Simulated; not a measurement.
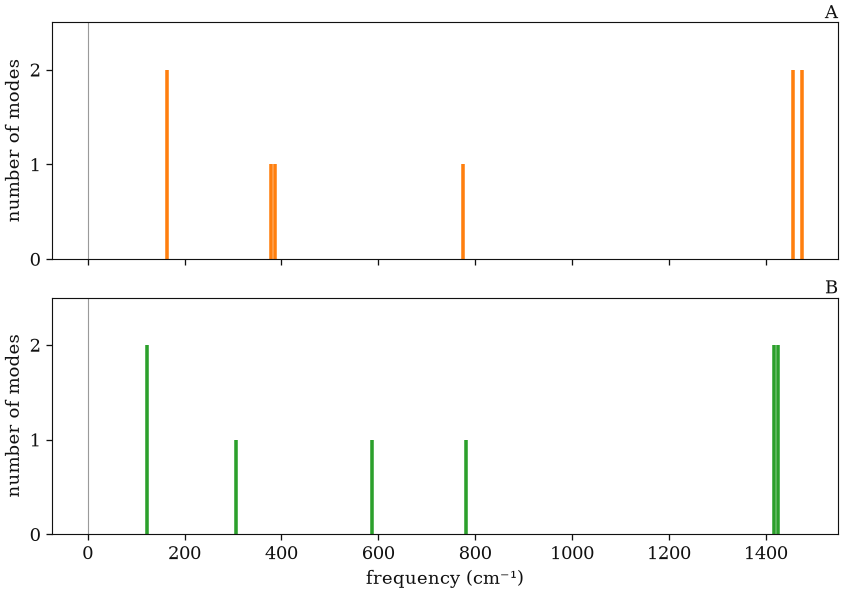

The figure compares two calculations of the zone-centre optical phonon frequencies (the three acoustic modes are left out). The first is for BN, space group P6_3/mmc (No. 194).

Starting cell:
```cif
data_structure
_symmetry_space_group_name_H-M 'P 1'
_symmetry_Int_Tables_number 1
_cell_length_a 2.4761
_cell_length_b 2.4761
_cell_length_c 5.3649
_cell_angle_alpha 90.000
_cell_angle_beta 90.000
_cell_angle_gamma 120.000
_cell_volume 28.49
loop_
_atom_site_label
_atom_site_type_symbol
_atom_site_fract_x
_atom_site_fract_y
_atom_site_fract_z
_atom_site_occupancy
B1 B 0.33333 0.66667 0.25000 1
B2 B 0.66667 0.33333 0.75000 1
N1 N 0.33333 0.66667 0.75000 1
N2 N 0.66667 0.33333 0.25000 1
```

Computed with an electronic-structure code: harmonic phonon frequencies at the zone centre with atoms at rest in the given cell, without the long-range term of polar modes, the three translations left out, imaginary frequencies are negative; plane waves with PAW datasets, Γ-centred k mesh. Level: PBE with D3(BJ), no spin polarisation.

- wave cutoff: 420 eV
- k mesh: 12×12×4
- occupations: fixed
- pressure: 18 GPa
- phonon method: linear response

In the second, the cell is compressed by 9.0 % in volume, to 6.48 Å³/atom, with shape and atoms relaxed (pressure 35 GPa against 18). The second calculation uses k mesh 12×12×6.

Which of A and B is the second calculation, and what did the change do?

Answer. A. The highest mode rises from 1424.2 to 1475.1 cm⁻¹ (+3.6 %) and the lowest optical mode rises from 122.0 to 162.9 cm⁻¹ (+34 %). The shift of the highest mode amounts to a Grüneisen parameter of 0.37.

For both, limits of the calculation: a known weakness of the program can leave such a cell on a higher state.

Timing: of two timed runs behind this (PBE+D3(BJ) phonon), the shorter took 46 s of wall time and the longer 59 s, on one thread of Intel Xeon Platinum 8488C (Sapphire Rapids). Launch command: `dft run input.yaml --threads 1 --pin off --max-ram 3072MiB --backend cpu --events-out ev --progress --plain --runs-dir out`. The hosts were shared, so the times are rough. The program was a development build.
